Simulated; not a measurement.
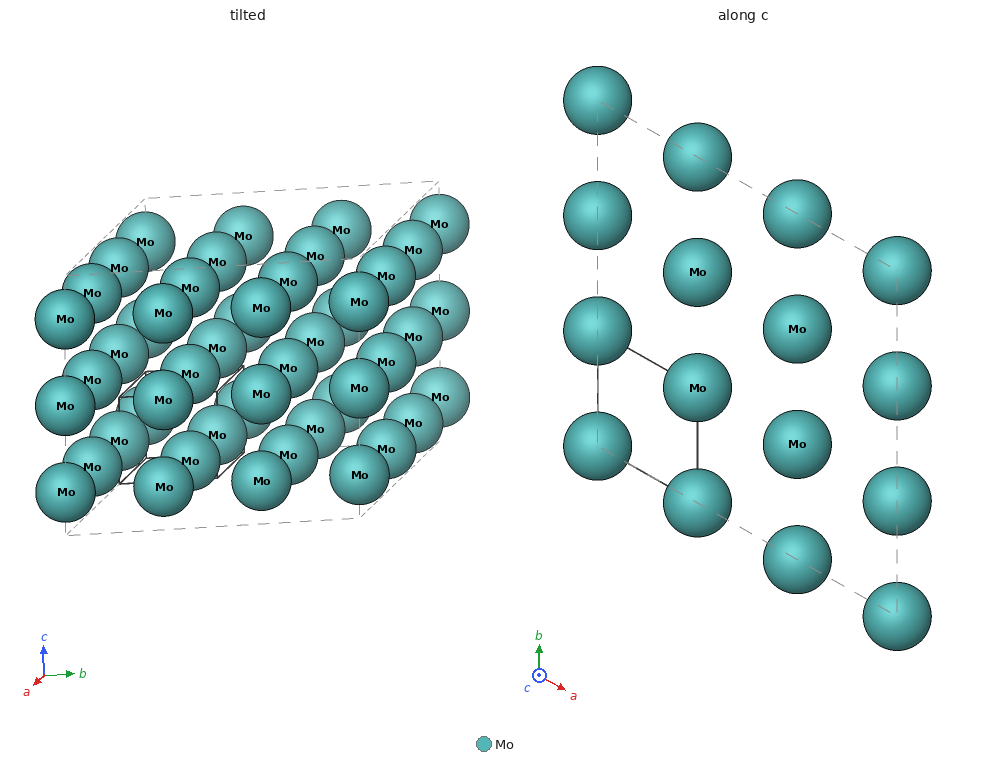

The figure gives a spheres-only picture of the atoms, viewed slightly off an axis and along the c axis. The drawing covers 3×3×3 cells, and the solid lines enclose one simulation cell.

The run was set up as follows:
```yaml
crystal:
  lattice:
    - [2.6991281089, 0.0061275433, 0.0165224828]
    - [-1.3442574463, 2.352004188, -0.0182111317]
    - [0.0154332914, -0.0107317589, 2.4156678338]
  atoms:
    - { symbol: Mo, position: [0.0, 0.0, 0.5] }
basis:
  ecutwfc: 420
kpoints:
  mp_grid: { grid: [16, 16, 16] }
hamiltonian:
  xc: pbe
scf:
  occupations: { method: gaussian, width: 0.1 }
output:
  forces: true
  stress: true
  eigenvalues: true
  populations: true
```
Run as:
```sh
dft run input.yaml --threads 1 --pin off --max-ram 1331MiB --backend cpu --events-out ev --progress --plain --runs-dir out
```

Method used: DFT PBE, scalar-relativistic, plane waves, PAW. It ran with a cutoff energy of 420 eV, a 16×16×16 grid in reciprocal space, Gaussian smearing of 0.1 eV, no spin polarisation.

Predict the gap.

Answer. No gap: in this calculation bands cross the Fermi level.

What is the pressure at this volume?

Answer. The computed pressure is 22.3 GPa (compressed: it would expand). The stress isn't hydrostatic: its largest component is 27.2 GPa in size.

It goes back to a structure listed in the Materials Project. The cell was then strained or its atoms displaced on purpose. A calculation with the program used it as input.

At this level of theory the cell isn't at rest (compressed, at 22 GPa), so its distances can differ from those at equilibrium, the more so the softer the solid.

The PBE single point behind this took 63 s (wall time) on one thread (processor not recorded). The program was a development build.
